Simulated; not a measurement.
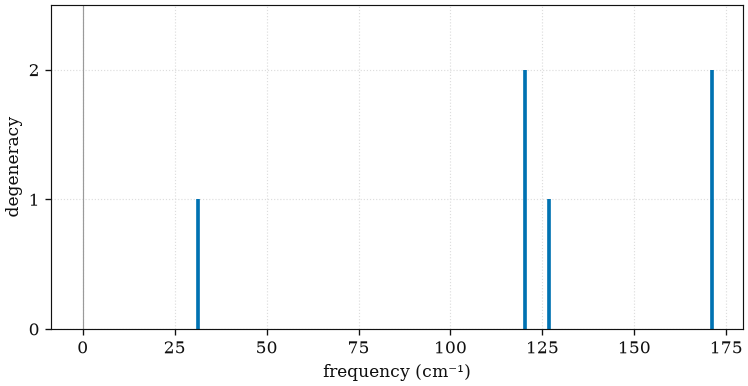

Plotted: zone-centre optical phonon frequencies (the three acoustic modes are left out) for NaHg₂, space group P6/mmm (No. 191).

Structure:
```cif
data_structure
_symmetry_space_group_name_H-M 'P 1'
_symmetry_Int_Tables_number 1
_cell_length_a 4.8812
_cell_length_b 4.8812
_cell_length_c 2.9931
_cell_angle_alpha 90.000
_cell_angle_beta 90.000
_cell_angle_gamma 120.000
_cell_volume 61.76
loop_
_atom_site_label
_atom_site_type_symbol
_atom_site_fract_x
_atom_site_fract_y
_atom_site_fract_z
_atom_site_occupancy
Na1 Na 0.00000 0.00000 0.00000 1
Hg1 Hg 0.33333 0.66667 0.50000 1
Hg2 Hg 0.66667 0.33333 0.50000 1
```

How it was computed, with an electronic-structure code: harmonic phonon frequencies at the zone centre with atoms at rest in the given cell, without the long-range term of polar modes, the three translations left out, imaginary frequencies are negative; plane waves with PAW datasets, Γ-centred k mesh. Level: PBEsol, no spin polarisation.

wave cutoff 420 eV; k mesh 12×12×14; occupations Fermi–Dirac; smearing width 0.15 eV; pressure 6 GPa; phonon method linear response.

This calculation gives: highest mode 171.0 cm⁻¹ and lowest optical mode 31.3 cm⁻¹.

Now the cell is expanded by 7.5 % in volume, to 22.14 Å³/atom, with shape and atoms relaxed (pressure 2 GPa against 6). Predict the effect.

The highest mode falls from 171.0 to 147.8 cm⁻¹ (−14 %) and the lowest optical mode rises from 31.3 to 31.8 cm⁻¹ (+1.6 %). The shift of the highest mode amounts to a Grüneisen parameter of 2.01.

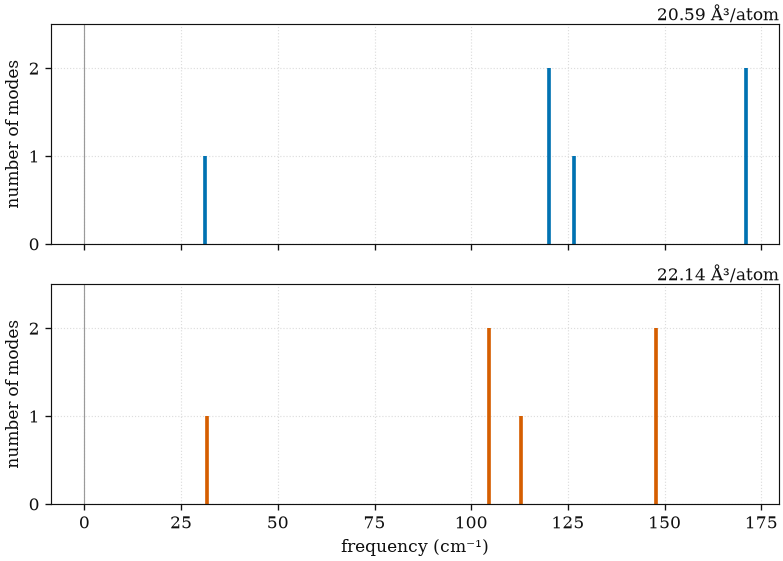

The two results together.

For both, limits of the calculation: metal sensitive to the k mesh.

Run times: of two timed runs behind this (PBEsol phonon), the shorter needed 4.9 min of wall time and the longer 5.2 min, on one thread of Arm Neoverse V1. Launch command: `dft run input.yaml --threads 1 --pin off --max-ram 3072MiB --backend cpu --events-out ev --progress --plain --runs-dir out`. The hosts were shared with other jobs. The program was a development build.
